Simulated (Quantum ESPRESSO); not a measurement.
## Energy of Sb along an even scaling of the cell

System: Sb (P2₁/m, 2 atoms in the cell).
Method: Kohn-Sham DFT of a periodic cell, PBEsol, GBRV 1.5 PBEsol, no spin polarisation (Quantum ESPRESSO 7.5).

The 7 runs differ only in the geometry, by an even scaling of the cell at fixed fractional positions. The structure derives from a Materials Project entry.

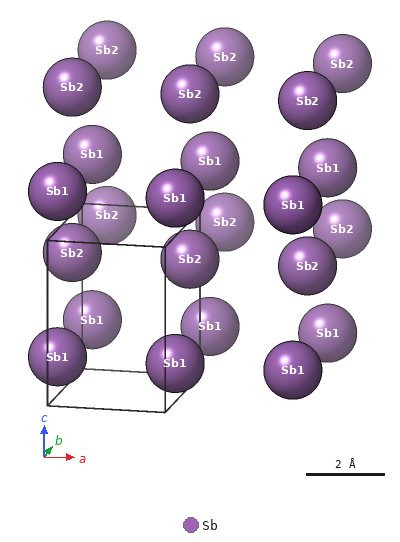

Figure 1. The structure of run 4 (spheres-only view of the cell of the calculation, repeated 2 × 2 × 2, seen slightly off an axis; atoms are numbered from 1 in the order of the input). An atom can appear more than once, as a periodic image.

### Input of run 4
```
&CONTROL
  calculation = 'scf'
  prefix = 'pwscf'
  outdir = './tmp'
  pseudo_dir = './pseudo'
  tprnfor = .true.
  tstress = .true.
  disk_io = 'low'
/
&SYSTEM
  ibrav = 0
  celldm(1) = 8
  nat = 2
  ntyp = 1
  ecutwfc = 45
  ecutrho = 360
  nbnd = 22
  occupations = 'smearing'
  smearing = 'fd'
  degauss = 0.00367493
/
&ELECTRONS
  conv_thr = 4d-10
  electron_maxstep = 120
  mixing_beta = 0.5
/
ATOMIC_SPECIES
Sb   121.7600 sb_pbesol_v1.4.uspp.F.UPF
CELL_PARAMETERS alat
  0.7375605788730   0.0000000000000   0.0000000000000
  0.0000000000000   1.0269522927351   0.0000000000000
 -0.0091923365175   0.0000000000000   1.0407317032043
ATOMIC_POSITIONS crystal
Sb     0.0113890000    0.2500000000    0.2411660000
Sb     0.9886110000    0.7500000000    0.7588340000
K_POINTS automatic
9 6 6 0 0 0
```

### File pp_density.in of run 4
```
&INPUTPP
  prefix = 'pwscf'
  outdir = './tmp'
  filplot = 'density.dat'
  plot_num = 0
/
&PLOT
  nfile = 1
  filepp(1) = 'density.dat'
  iflag = 3
  output_format = 6
  fileout = 'density.cube'
/
```

### File pp_potential.in of run 4
```
&INPUTPP
  prefix = 'pwscf'
  outdir = './tmp'
  filplot = 'potential.dat'
  plot_num = 11
/
&PLOT
  nfile = 1
  filepp(1) = 'potential.dat'
  iflag = 3
  output_format = 6
  fileout = 'potential.cube'
/
```

Command:
```bash
OMP_NUM_THREADS=1 mpirun -n 2 pw.x -nk 2 -in pw.in > pw.out
OMP_NUM_THREADS=1 mpirun -n 1 pp.x -in pp_density.in > pp_density.out
OMP_NUM_THREADS=1 mpirun -n 1 pp.x -in pp_potential.in > pp_potential.out
```

Lattice vectors (Å) and fractional positions of run 4:
```
   3.122402    0.000000    0.000000
   0.000000    4.347518    0.000000
  -0.038915    0.000000    4.405852
Sb  0.011389  0.250000  0.241166
Sb  0.988611  0.750000  0.758834
```

Run 5 has the same physical settings and fractional positions; its lattice vectors (Å) are:
```
   3.143081    0.000000    0.000000
   0.000000    4.376310    0.000000
  -0.039173    0.000000    4.435031
```

### Results, with one run withheld

| run | volume per atom (Å³) | free energy per atom, from the lowest run given (meV) | pressure (GPa) |
| --- | --- | --- | --- |
| 1 | 28.110 | 3.01 | 1.23 |
| 2 | 28.708 | 0.00 | −0.12 |
| 3 | 29.306 | 1.77 | −1.32 |
| 4 | 29.904 | 7.79 | −2.39 |
| 5 | 30.502 | ? | ? |
| 6 | 31.100 | 30.78 | −4.19 |
| 7 | 31.698 | 46.97 | −4.95 |

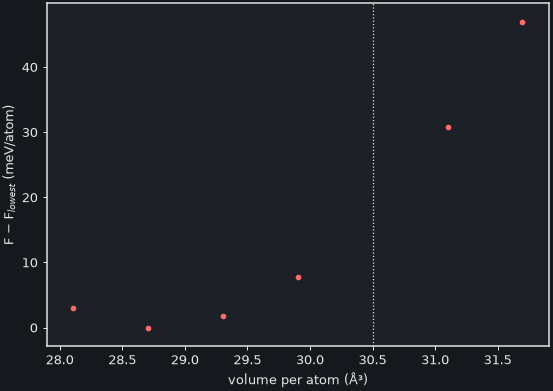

Figure 2. Free energy per atom of the runs given; the dotted line marks run 5.

What should run 5 give?

A cubic polynomial in V^(−2/3) (the Birch–Murnaghan form), fitted to the 6 runs given, misses them by under 0.01 meV per atom. With x = V^(−2/3) − 0.10413 Å⁻², it reads F = 5.9794 − 5064.7 x + 1.0606e+06 x² + 2.9421e+06 x³ (meV per atom). At run 5 it gives 17.60 meV per atom, and the run itself gives 17.61. The slope of the fit gives a pressure −dF/dV of −3.10 GPa there, and the run prints −3.34 GPa. The two needn't agree exactly: the fit is approximate, and the printed stress is taken on a finite basis. The fit has its minimum at 28.775 Å³ per atom, where V d²F/dV² gives 60.7 GPa. Cell shape and fractional positions are held, so this is the stiffness under even scaling; the relaxed bulk modulus wasn't computed.

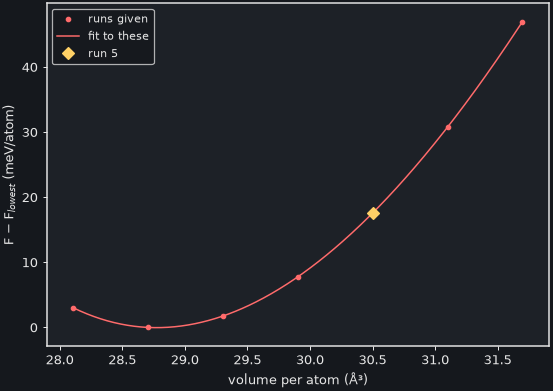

Figure 3. The fit and the withheld run.

### Some lines of the output (run 5)
```
[...]
     unit-cell volume          =     411.6773 (a.u.)^3
     number of k points=   112  Fermi-Dirac smearing, width (Ry)=  0.0037
     total energy              =    -368.77078803 Ry
     total energy              =    -369.19208105 Ry
     total energy              =    -369.19366951 Ry
     total energy              =    -369.19386968 Ry
     total energy              =    -369.19388045 Ry
     total energy              =    -369.19388083 Ry
     total energy              =    -369.19388091 Ry
     the Fermi energy is     9.7391 ev
!    total energy              =    -369.19388091 Ry
     The total energy is F=E-TS. E is the sum of the following terms:
     Computing stress (Cartesian axis) and pressure
          total   stress  (Ry/bohr**3)                   (kbar)     P=      -33.40
```

Time and hardware: 7 timed runs behind this (PBEsol single point; inputs of 2 atoms) needed 29 to 34 s of wall time each (median 31 s), on 2 MPI ranks of Arm Neoverse V1. The hosts were shared with other jobs.
